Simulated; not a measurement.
## Two runs on Ti

System: Ti (Im-3m, 1 atom in the cell).
Method of the first run: DFT PBE, scalar-relativistic, plane waves, PAW, no spin polarisation.

The structure derives from an entry of the Crystallography Open Database. Text and figures count atoms from 1; the logs count them from 0 in places.

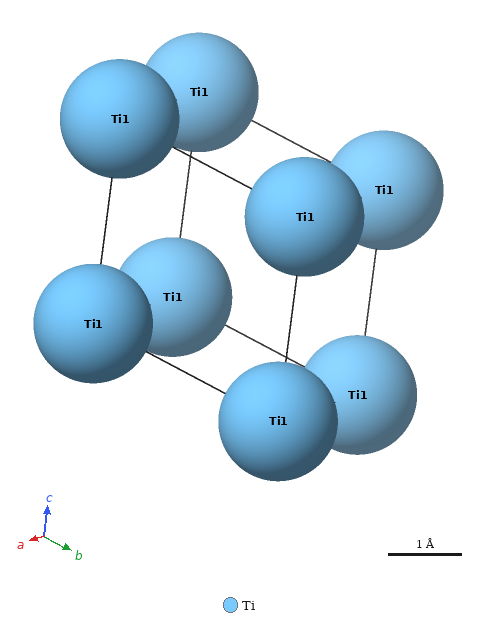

Fig. 1: The input geometry (spheres-only view of the cell of the calculation, seen slightly off an axis; atoms are numbered from 1 in the order of the input).

### Input file, the first run
```yaml
crystal:
  lattice:
    - [-1.6802968107, 1.6802968107, 1.6802968107]
    - [1.6802968107, -1.6802968107, 1.6802968107]
    - [1.6802968107, 1.6802968107, -1.6802968107]
  atoms:
    - { symbol: Ti, position: [0.0, 0.0, 0.0] }
basis:
  ecutwfc: 420
kpoints:
  mp_grid: { grid: [18, 18, 18] }
hamiltonian:
  xc: pbe
scf:
  occupations: { method: gaussian, width: 0.1 }
output:
  forces: true
  stress: true
  eigenvalues: true
```

Launched with:
```bash
dft run input.yaml --threads 1 --pin off --max-ram 2560MiB --backend cpu --events-out ev --progress --plain --runs-dir out
```

Hardware: 1 thread of AMD EPYC (Zen 3), 32 GiB of memory available, shared host.

### Output, shortened to warnings, some set-up lines, iterations and results (the first run)
```
Basis set: ecut = 420 eV, 369 PW (Γ), exchange–correlation on 40×40×40 points (8 copies of the dense FFT grid, shifted against one another)
Symmetry: 48 space group operations
k-points: 195 of 5832
Initial density: superposition of atomic densities (neutral atoms: chi_scale 0, normalization atom), corrected by the library's trained network
[...]
SCF iter   1: F=—  HF=-2499.512022 eV  |F-HF|=—  |Δ(HF+E_count)|=         —  Δρ=2.28e-3  dr2=1.04e-3  ethr=1.77e-3  ⟨swp⟩=4.4  Hψ=10405  notcnv=0
SCF iter   2: F=—  HF=-2499.511732 eV  |F-HF|=—  |Δ(HF+E_count)|=   2.90e-4  Δρ=1.33e-3  dr2=2.10e-4  ethr=8.70e-6  ⟨swp⟩=2.0  Hψ=4474  notcnv=0
SCF iter   3: F=—  HF=-2499.511683 eV  |F-HF|=—  |Δ(HF+E_count)|=   4.92e-5  Δρ=4.76e-4  dr2=1.34e-5  ethr=1.75e-6  ⟨swp⟩=2.8  Hψ=3204  notcnv=0
SCF iter   4: F=—  HF=-2499.511708 eV  |F-HF|=—  |Δ(HF+E_count)|=   2.43e-5  Δρ=7.26e-5  dr2=6.27e-7  ethr=1.12e-7  ⟨swp⟩=3.0  Hψ=3122  notcnv=0
SCF iter   5: F=-2499.511708 eV  HF=-2499.511708 eV  |F-HF|=3.36e-8  |Δ(HF+E_count)|=   3.26e-7  Δρ=1.41e-5  dr2=4.40e-8  ethr=5.22e-9  ⟨swp⟩=2.6  Hψ=2802  notcnv=0
SCF iter   6: F=-2499.511708 eV  HF=-2499.511708 eV  |F-HF|=1.97e-9  |Δ(HF+E_count)|=   1.07e-8  Δρ=3.36e-6  dr2=2.51e-9  ethr=3.66e-10  ⟨swp⟩=2.2  Hψ=6216  notcnv=0
SCF 1 converged in 6 iterations: F = -2499.511708 eV  dr2 = 2.51e-9
SCF converged after 6 iterations
Free energy (F): -2499.511708 eV
Harris-Foulkes:  -2499.511708 eV  (|F-HF|=1.97e-9)
Internal energy: -2499.499492 eV  (E = F + TS)
E sigma→0 (E₀):  -2499.505600 eV
Entropy (-TS):   -0.012216 eV (-12.216 meV/atom)
Fermi energy:    11.805891 eV
--- Per-component energies (eV) ---
  E_band       = -173.917466
  E_kinetic    = 270.406758
  E_local      = -861.560535  (includes V_loc(G=0)·N_el)
  E_nonlocal   = 8.268765
  E_hartree    = 350.229954
  E_xc         = -96.662560
  E_vxc        = -120.848342  (∫ρ·V_xc dr)
  E_paw        = -1047.444520  (= ΣΔE_a)
  E_vpaw       = -170.645966  (= ΣTr[D̂ρ^β])
  E_aug_tail   = 0.000105  (compensation charges beyond the density's cutoff)
  E_ewald      = -1122.737460
  E_smearing   = -0.012216  (= −TS)
  E_closure    = 0.000000  (closes the sum)
  Σ components = -2499.511708   (vs F -2499.511708, Δ=0.00e0)
--- Forces (eV/Å), atoms counted from 1 ---
  atom   1  Ti    -0.00000000     0.00000000     0.00000000
  max |Σ_I F_I| component: 5.03e-32 eV/Å
--- Stress (GPa, compression-positive) ---
       -8.622274      -0.000000       0.000000
       -0.000000      -8.622274       0.000000
       -0.000000      -0.000000      -8.622274
  P = ⅓ Tr σ = -8.6223 GPa (-86.223 kbar)
```

For the second run the input was changed thus:
```diff
+  dispersion: d4
+  convergence: { dr2_threshold: 1.0e-08 }
```

What does this change do to the results?

The total energies belong to different models, so their difference says nothing on which is more stable or more accurate. The pressure goes from −8.62 to −10.16 GPa. The dispersion correction adds attraction between all atoms, which pulls the cell inwards and lowers the pressure. The number of SCF iterations is the same.

### Output, shortened to warnings, some set-up lines, iterations and results (the second run)
```
Warning: output.stress: scf.convergence.dr2_threshold = 1e-8 eV is looser than the 1e-10 eV advised for a printed stress (1e-10 eV for each atom of the cell: 1). What an SCF threshold leaves in a stress goes as its square root, and in the free energy as the threshold itself, and one threshold admits the most on a small cell: of the crystals measured, under no hybrid functional and no lock of the …
Basis set: ecut = 420 eV, 369 PW (Γ), exchange–correlation on 40×40×40 points (8 copies of the dense FFT grid, shifted against one another)
Symmetry: 48 space group operations
k-points: 195 of 5832
Initial density: superposition of atomic densities (neutral atoms: chi_scale 0, normalization atom), corrected by the library's trained network
[...]
SCF iter   1: F=—  HF=-2499.696562 eV  |F-HF|=—  |Δ(HF+E_count)|=         —  Δρ=2.28e-3  dr2=1.04e-3  ethr=1.77e-3  ⟨swp⟩=4.4  Hψ=10405  notcnv=0
SCF iter   2: F=—  HF=-2499.696272 eV  |F-HF|=—  |Δ(HF+E_count)|=   2.90e-4  Δρ=1.33e-3  dr2=2.10e-4  ethr=8.70e-6  ⟨swp⟩=2.0  Hψ=4474  notcnv=0
SCF iter   3: F=—  HF=-2499.696223 eV  |F-HF|=—  |Δ(HF+E_count)|=   4.92e-5  Δρ=4.76e-4  dr2=1.34e-5  ethr=1.75e-6  ⟨swp⟩=2.8  Hψ=3204  notcnv=0
SCF iter   4: F=—  HF=-2499.696247 eV  |F-HF|=—  |Δ(HF+E_count)|=   2.41e-5  Δρ=7.26e-5  dr2=6.26e-7  ethr=1.12e-7  ⟨swp⟩=3.0  Hψ=3122  notcnv=0
SCF iter   5: F=—  HF=-2499.696248 eV  |F-HF|=—  |Δ(HF+E_count)|=   4.71e-7  Δρ=1.40e-5  dr2=4.39e-8  ethr=5.22e-9  ⟨swp⟩=2.6  Hψ=2799  notcnv=0
SCF iter   6: F=-2499.696248 eV  HF=-2499.696248 eV  |F-HF|=1.96e-9  |Δ(HF+E_count)|=   1.07e-8  Δρ=3.35e-6  dr2=2.50e-9  ethr=8.33e-11  ⟨swp⟩=3.9  Hψ=5640  notcnv=0
SCF 1 converged in 6 iterations: F = -2499.696248 eV  dr2 = 2.50e-9
SCF converged after 6 iterations
Free energy (F): -2499.696248 eV
Harris-Foulkes:  -2499.696248 eV  (|F-HF|=1.96e-9)
Internal energy: -2499.684032 eV  (E = F + TS)
E sigma→0 (E₀):  -2499.690140 eV
Entropy (-TS):   -0.012216 eV (-12.216 meV/atom)
Fermi energy:    11.805891 eV
--- Per-component energies (eV) ---
  E_band       = -173.917467
  E_kinetic    = 270.406759
  E_local      = -861.560541  (includes V_loc(G=0)·N_el)
  E_nonlocal   = 8.268766
  E_hartree    = 350.229958
  E_xc         = -96.662560
  E_vxc        = -120.848341  (∫ρ·V_xc dr)
  E_paw        = -1047.444520  (= ΣΔE_a)
  E_vpaw       = -170.645967  (= ΣTr[D̂ρ^β])
  E_aug_tail   = 0.000105  (compensation charges beyond the density's cutoff)
  E_ewald      = -1122.737460
  E_disp       = -0.184540  (pairwise vdW)
  E_smearing   = -0.012216  (= −TS)
  E_closure    = 0.000000  (closes the sum)
  Σ components = -2499.696248   (vs F -2499.696248, Δ=0.00e0)
--- Forces (eV/Å), atoms counted from 1 ---
  atom   1  Ti    -0.00000000     0.00000000     0.00000000
  max |Σ_I F_I| component: 5.34e-32 eV/Å
--- Stress (GPa, compression-positive) ---
      -10.164717      -0.000000      -0.000000
       -0.000000     -10.164717      -0.000000
        0.000000      -0.000000     -10.164717
  P = ⅓ Tr σ = -10.1647 GPa (-101.647 kbar)
```

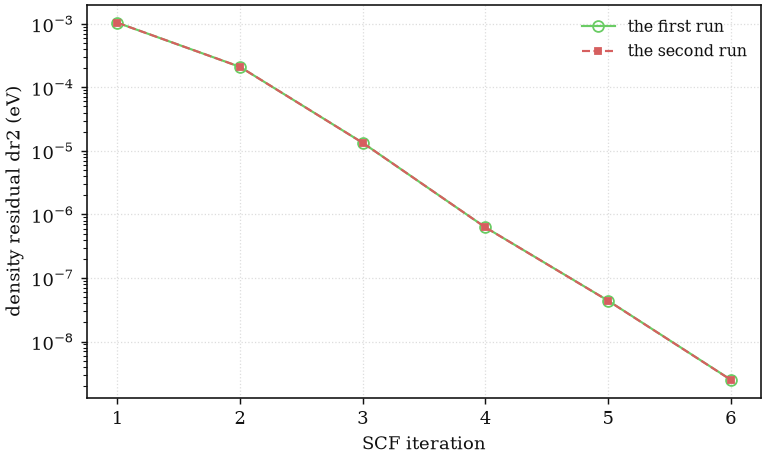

Fig. 2: Convergence of the two runs: density residual dr2 against the SCF iteration. The first run takes 6 iterations in all, and the second run takes 6.

### The two runs side by side

| quantity | the first run | the second run |
| --- | --- | --- |
| outcome | converged | converged |
| free energy per atom (eV) | −2499.5117 | −2499.6962 |
| energy per atom, smearing taken to zero (eV) | −2499.5056 | −2499.6901 |
| gap on the mesh (eV) | 0.00 | 0.00 |
| pressure (GPa) | −8.62 | −10.16 |
| largest force (eV/Å) | 0.000 | 0.000 |
| SCF iterations | 6 | 6 |
| irreducible k-points | 195 | 195 |
| plane waves at Γ | 369 | 369 |
| wall time (shared host) | 1.9 s | 1.9 s |

For the first run: The cell is under a tension of 8.6 GPa at this level, so it is not at its volume of zero pressure. For the second run: Warnings: the SCF threshold is looser than advised for the printed stress. The cell is under a tension of 10.2 GPa at this level, so it is not at its volume of zero pressure.
